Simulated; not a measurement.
Take the following structure.

```cif
data_structure
_symmetry_space_group_name_H-M 'P 1'
_symmetry_Int_Tables_number 1
_cell_length_a 3.7920
_cell_length_b 3.7920
_cell_length_c 8.4103
_cell_angle_alpha 90.000
_cell_angle_beta 90.000
_cell_angle_gamma 90.000
_cell_volume 120.93
loop_
_atom_site_label
_atom_site_type_symbol
_atom_site_fract_x
_atom_site_fract_y
_atom_site_fract_z
_atom_site_occupancy
Ta1 Ta 0.50000 0.50000 0.00000 1
Al1 Al 0.00000 0.00000 0.00000 1
Al2 Al 0.00000 0.50000 0.25000 1
Al3 Al 0.50000 0.00000 0.25000 1
Ta2 Ta 0.00000 0.00000 0.50000 1
Al4 Al 0.50000 0.50000 0.50000 1
Al5 Al 0.50000 0.00000 0.75000 1
Al6 Al 0.00000 0.50000 0.75000 1
```

Q: Characterise the structure given above.

A: The structure is one of TaAl₃. The atoms follow space group I4/mmm (No. 139); the Bravais lattice is body-centred tetragonal. Cell content 2 Ta, 6 Al; Z = 2. The coordination shell of Ta holds twelve Al in a cuboctahedral arrangement at 2.68 to 2.83 Å. The coordination shell of Al holds eight Al and four Ta in a cuboctahedral arrangement (2.68 to 2.83 Å to Al, 2.68 to 2.83 Å to Ta). The bonds build a three-dimensional framework.

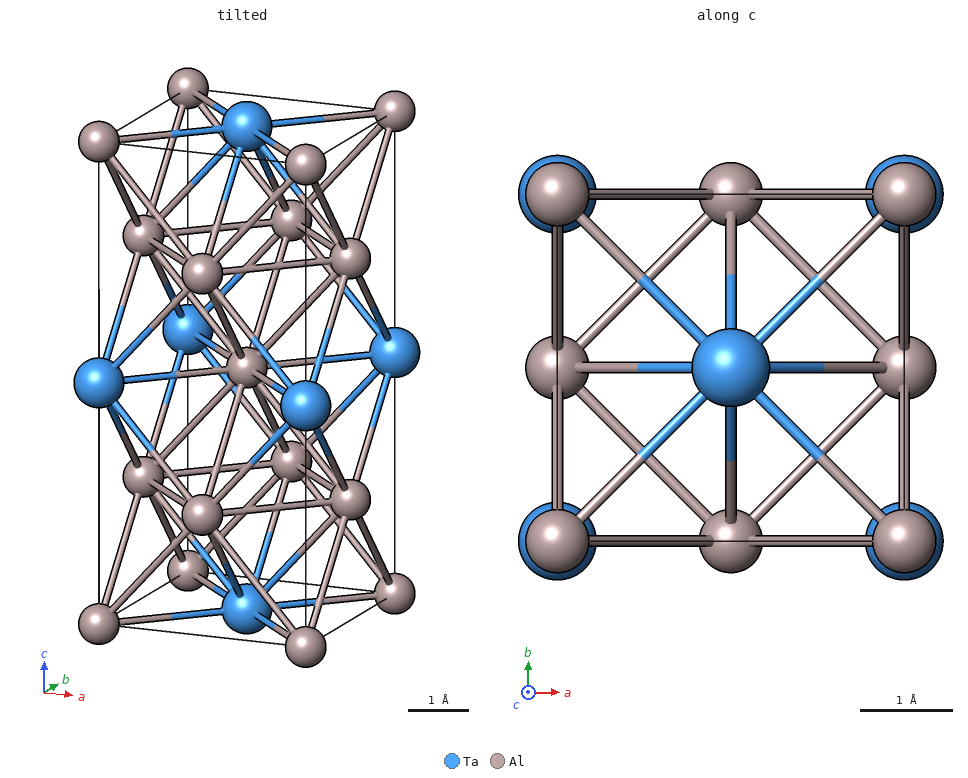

Crystal structure, ball-and-stick style, seen slightly off an axis and along the c axis. The conventional unit cell is drawn as a box. Colours: tantalum blue, aluminium light grey.

The structure was taken from a structure based on an entry of the Crystallography Open Database. It was relaxed at fixed volume with DFT PBEsol, scalar-relativistic, plane waves, PAW.

At this level of theory the run's own cell isn't at rest (compressed, at 4 GPa), so its distances can differ from those at equilibrium, the more so the softer the solid.

Run time: a run of the PBEsol fixed-volume relaxation behind this (4 atoms in its input) took 67 s of wall time on one thread of Arm Neoverse V1, with a peak memory of 0.56 GiB. Launch command: `dft run input.yaml --threads 1 --pin off --max-ram 2560MiB --backend cpu --events-out ev --progress --plain --runs-dir out`. The host was shared, and the program was a development build.
